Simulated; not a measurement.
**MoS2: density, localisation and related maps**

Input file:

```
crystal:
  lattice:
    - [-3.1342106946, 0.0, 0.0]
    - [-1.5671053473, -2.7143060823, 0.0]
    - [-3.5259870314, -2.0357295617, 18.2135570258]
  atoms:
    - { symbol: Mo, position: [0.5440564638, 0.5440564638, 0.1634802705] }
    - { symbol: Mo, position: [0.3869980246, -0.6130019754, 0.8173359672] }
    - { symbol: Mo, position: [-0.0344727558, -0.0344727558, 0.4904081189] }
    - { symbol: S, position: [-0.012324109, -0.012324109, 0.9053210343] }
    - { symbol: S, position: [-0.4337948895, 0.5662051105, 0.578393186] }
    - { symbol: S, position: [0.1447343301, 0.1447343301, 0.2514653376] }
    - { symbol: S, position: [0.3648493778, 0.3648493778, 0.4024230518] }
    - { symbol: S, position: [0.9433785974, -0.0566214026, 0.0754952035] }
    - { symbol: S, position: [-0.2136798417, -0.2136798417, 0.7293509001] }
basis:
  ecutwfc: 420
kpoints:
  mp_grid: { grid: [14, 14, 3] }
hamiltonian:
  xc: pbe
  dispersion: d3bj
scf:
  occupations: { method: gaussian, width: 0.15 }
output:
  forces: true
  stress: true
  eigenvalues: true
  write_density: true
  write_potential: true
  elf: true
  volumetric_format: npy
```

Run with:

```sh
dft run input.yaml --threads 4 --pin off --max-ram 8192MiB --backend cpu --events-out ev --progress --plain --runs-dir out
```

Below, planes, directions and counts refer to the conventional cell (a = 5.43 Å, b = 3.13 Å, c = 18.26 Å, α = 90.00°, β = 94.26°, γ = 90.00°).

Space group C2/m; computed without spin polarisation.

The calculation used an electronic-structure code, DFT PBE+D3(BJ), scalar-relativistic, plane waves, PAW.

Core electrons are frozen (PAW), and the valence fields are smoothed inside the atomic spheres.

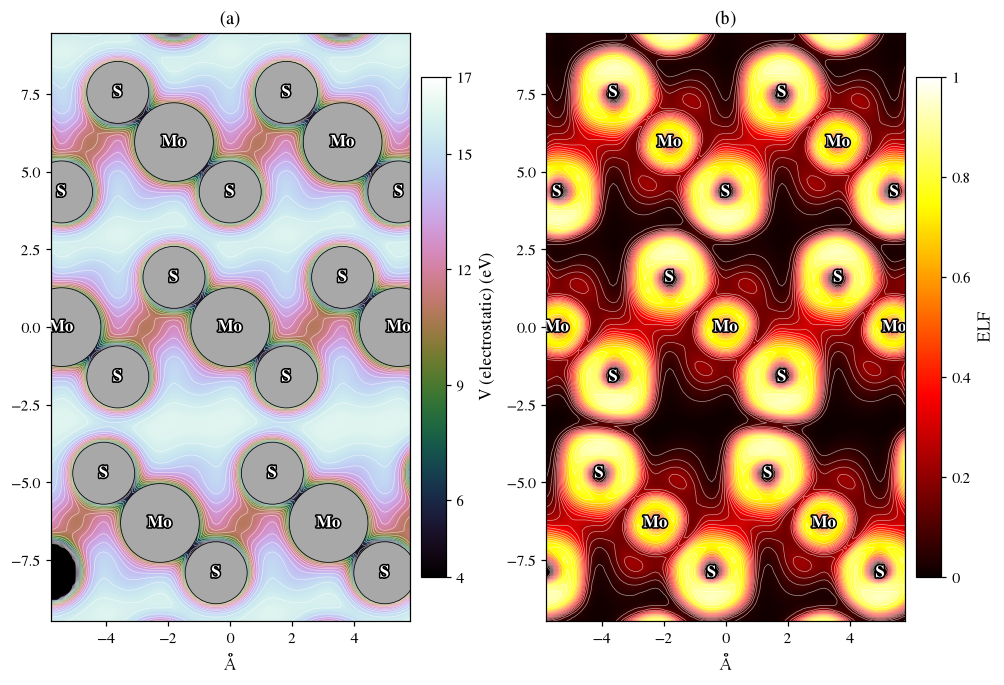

Figure 1. (a) electrostatic potential (local pseudopotential plus Hartree) felt by an electron; (b) electron localisation function on the (010) plane of the conventional cell. Grey discs cover the atomic cores in the potential map.

Q: What do the fields say about this system?

A: The section cuts through Mo and S sites.
Mo–S (2.42 Å): the ELF peaks at about 0.85 in the valence shell of S, 0.8 Å from its nucleus, and is about 0.40 at the midpoint.
The features right at Mo lie inside the PAW spheres, where the map follows smoothed inner orbitals and isn't to be read closely.
Outside the cores the potential energy rises away from the atoms and is highest about 2.2 Å from the nearest atoms; its zero is arbitrary.

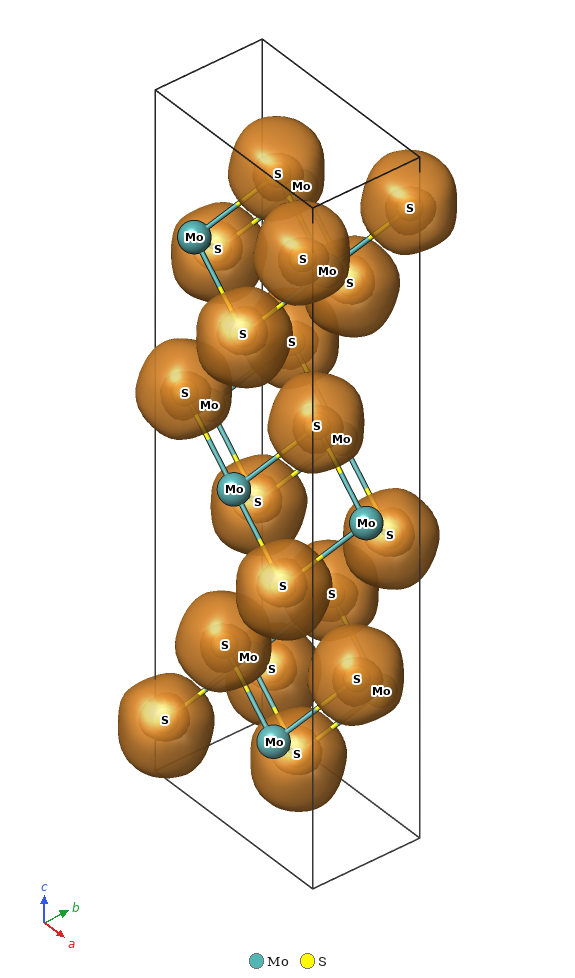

Figure 2. Isosurface of the ELF at 0.7 (orange), seen at an oblique angle. Only the valence region is drawn (cores and ρ < 0.01 e/Å³ removed). Sticks mark near contacts.

Q: Identify the bonds, lone pairs and shells in this picture.

A: The ELF exceeds this value in twelve regions wrapped around S (the valence shell of each), counted in one cell of 18 atoms. Any copies at cell faces, edges or corners count once.

Q: Metal or insulator at this level of theory?

A: It has no gap at the Fermi level in this calculation; for some compounds with open d or f shells that is a failure of the functional, or of the magnetic order tried, and not a property.

Time and hardware: the PBE+D3(BJ) single point behind this (9 atoms in its input) took 23 s (wall time) on 4 threads of Intel Xeon at 2.7 GHz, with a peak memory of 1.1 GiB. The host was shared, and the program was a development build.
